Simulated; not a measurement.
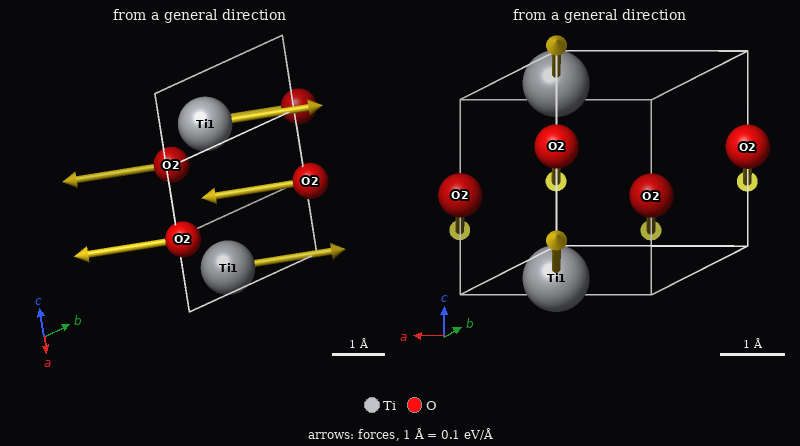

We look at a spheres-only model of the crystal from two general directions. The parallelepiped is the simulation cell. The arrows are the computed forces on the atoms.

System: TiO. Setup: DFT r2SCAN, scalar-relativistic, plane waves, PAW; 500 eV cutoff, k-points on a 12×12×10 grid, Gaussian smearing of 0.03 eV, no spin polarisation.

Is this an equilibrium geometry?

Answer. No. The atoms still feel forces of up to about 0.18 eV/Å, above a usual threshold of 0.01 to 0.03 eV/Å.

Identify the atom with the maximum force.

Answer. Ti1 and O2, about 0.18 eV/Å.

Its origin is a structure as deposited in the Crystallography Open Database. The cell was then strained or its atoms displaced on purpose. It was run through an electronic-structure code as a DFT input.

The r2SCAN single point behind this (2 atoms in its input) took 44 s of wall time on one thread of Intel Xeon at 2.5 GHz (Skylake/Cascade Lake), with a peak memory of 0.49 GiB. The host was shared with other jobs. The program was a development build.
